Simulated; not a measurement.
System: a slab cut from CdTe (slab content Cd₄Te₃), space group F-43m (No. 216).

The given structure:
```xyz
2
Lattice="0.0000 3.2447 3.2447 3.2447 0.0000 3.2447 3.2447 3.2447 0.0000" Properties=species:S:1:pos:R:3 pbc="T T T"
Cd    0.0000    0.0000    0.0000
Te    4.8670    4.8670    4.8670
```

Input of one of the runs behind the figure:
```
crystal:
  lattice:
    - [4.5886584767, 0.0, 0.0]
    - [0.0, 4.5886584767, 0.0]
    - [0.0, 0.0, 24.7340145762]
  atoms:
    - { symbol: Cd, position: [0.5, 0.5, 0.3032261494] }
    - { symbol: Te, position: [0.5, 0.0, 0.368817433] }
    - { symbol: Cd, position: [0.0, 0.0, 0.4344087165] }
    - { symbol: Te, position: [0.0, 0.5, 0.5] }
    - { symbol: Cd, position: [0.5, 0.5, 0.5655912835] }
    - { symbol: Te, position: [0.5, 0.0, 0.631182567] }
    - { symbol: Cd, position: [0.0, 0.0, 0.6967738506] }
basis:
  ecutwfc: 420
kpoints:
  mp_grid: { grid: [6, 6, 1] }
hamiltonian:
  xc: pbesol
scf:
  occupations: { method: gaussian, width: 0.05 }
output:
  forces: true
  eigenvalues: true
  write_density: true
  write_potential: true
  elf: true
  volumetric_format: npy
relax:
  adjacent_minimum: "off"
  f_tol: 0.02
  max_steps: 60
efield:
  axis: 3
  dipole_correction: true
  ramp_width: 0.04
```

Run as:
```bash
dft run input.yaml --threads 1 --pin off --max-ram 2560MiB --backend cpu --events-out ev --progress --plain --runs-dir out
```

How it was computed, with an electronic-structure code: spacing and rumpling of the atomic planes of a slab cut from the relaxed bulk cell along the Miller plane (conventional indices), bottom to top, after all atoms relax, plane waves with PAW datasets, Γ-centred k mesh. Level: PBEsol, no spin polarisation.

| setting | value |
| --- | --- |
| space group in which the indices count | 216 |
| Miller index h | 1 |
| Miller index k | 0 |
| Miller index l | 0 |
| top plane | Cd |
| bottom plane | Cd |
| planes | 7 |
| surface cell | (1, 1) |
| slab thickness as cut | 9.73 Å |
| vacuum | 15 Å |
| surface area | 21.06 Å² |
| surface a | 4.589 Å |
| surface b | 4.589 Å |
| surface angle | 90 ° |
| slab atoms | 7 |
| wave cutoff | 420 eV |
| k mesh | 6×6×1 |
| occupations | Gaussian |
| smearing width | 0.05 eV |
| boundary | dipole corrected |

Describe the result: the spacing change of each pair of planes. The cases: 1–2; 2–3; 3–4; 4–5; 5–6; 6–7.

The least value, 0.010 Å, is that of 3–4 and 4–5, and the largest, 0.062 Å, that of 1–2 and 6–7.

```
pair of planes  spacing change (Å)  spacing to next (Å)  content of the two planes
           1–2               0.062                1.684                  Cd and Te
           2–3               0.038                1.660                  Te and Cd
           3–4               0.010                1.632                  Cd and Te
           4–5               0.010                1.632                  Te and Cd
           5–6               0.038                1.660                  Cd and Te
           6–7               0.062                1.684                  Te and Cd
```

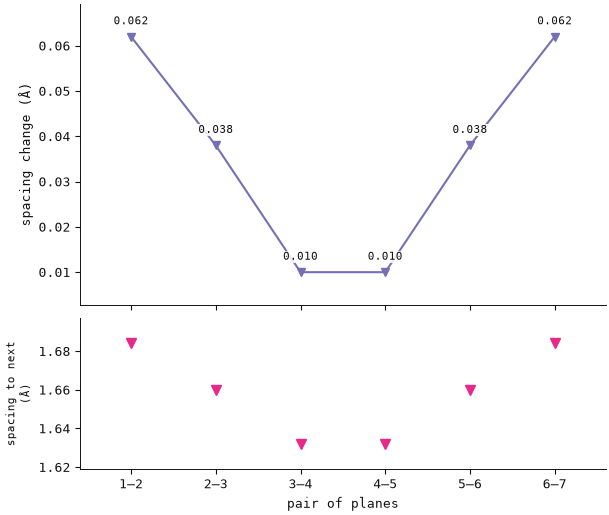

Note: a crossing between the sampled k points may be missed; polar or open-shell cut of an insulator, not reconstructed; xc potential rough in thin density.

Wall time of the runs, where recorded: PBEsol single point (2 runs, 2 to 7 atoms), 4.8 to 81 s each; PBEsol relaxation (7 atoms), 4.1 min. They ran on one thread of Arm Neoverse V2 or Intel Xeon 6975P-C (Granite Rapids). This isn't a like-for-like benchmark. The hosts were shared, so the times are rough. The program was a development build.
